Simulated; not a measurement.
Consider CuO.

The calculation's input:

```
crystal:
  lattice:
    - [2.8795009639, 0.0, 0.0]
    - [0.039072758, 2.8792794796, 0.0]
    - [0.0174953863, 0.0172449008, 5.1763391994]
  atoms:
    - { symbol: Cu, position: [0.5, 0.0, 0.5] }
    - { symbol: Cu, position: [0.0, 0.5, 0.0] }
    - { symbol: O, position: [0.00157603, 0.99832822, 0.2501129] }
    - { symbol: O, position: [0.99842397, 0.00167178, 0.7498871] }
basis:
  ecutwfc: 500
kpoints:
  mp_grid: { grid: [14, 14, 8] }
hamiltonian:
  xc: r2scan
scf:
  occupations: { method: gaussian, width: 0.1 }
output:
  forces: true
  stress: true
  eigenvalues: true
  write_density: true
  write_potential: true
  elf: true
  volumetric_format: npy
relax:
  adjacent_minimum: "off"
  f_tol: 0.01
  max_steps: 60
  cell: { stress_tol: 0.05 }
```

Command:

```sh
dft run input.yaml --threads 1 --pin off --max-ram 2560MiB --backend cpu --events-out ev --progress --plain --runs-dir out
```

Below, planes, directions and counts refer to the conventional cell (a = 2.89 Å, b = 2.89 Å, c = 5.13 Å, α = 89.99°, β = 89.99°, γ = 89.97°).

The fields are those of the run's last geometry, not of the input's.

Space group P4₂/mmc; a cell that goes back to a database of computed crystals (as listed there, or changed since), not necessarily the ambient phase; computed without spin polarisation.

The calculation used DFT r2SCAN, scalar-relativistic, plane waves, PAW.

**What can the converged valence pseudo-density and electron localisation function tell about the bonding?**

Cu–O (1.93 Å): the density is about 0.67 e/Å³ at the midpoint; the ELF peaks at about 0.85 in the valence shell of O, 0.6 Å from its nucleus, and is about 0.20 at the midpoint; no localised pair shows between them.

**Does the calculation make it a metal, or give it a gap?**

It has no gap at the Fermi level in this calculation; for some compounds with open d or f shells that is a failure of the functional, or of the magnetic order tried, and not a property.

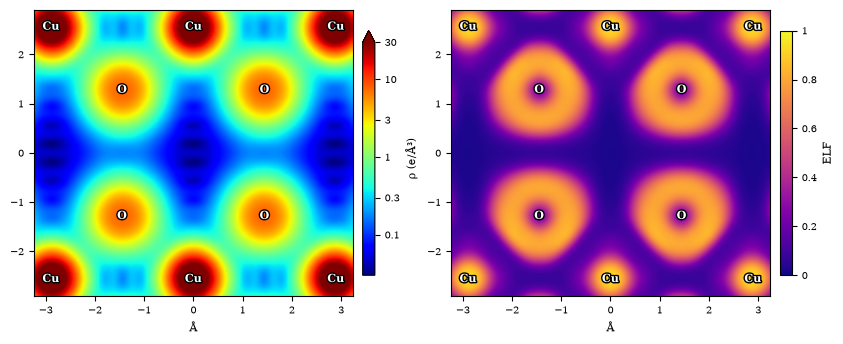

Computed valence pseudo-density and electron localisation function on the (010) plane of the conventional cell, in this order. 

In a PAW calculation such maps are meaningful between the atoms, not at the nuclei.

Timing: the r2SCAN cell relaxation behind this (4 atoms in its input) took 5.3 min (wall time) on one thread of Intel Xeon 6975P-C (Granite Rapids), with a peak memory of 1.3 GiB. The host was shared, and the program was a development build.
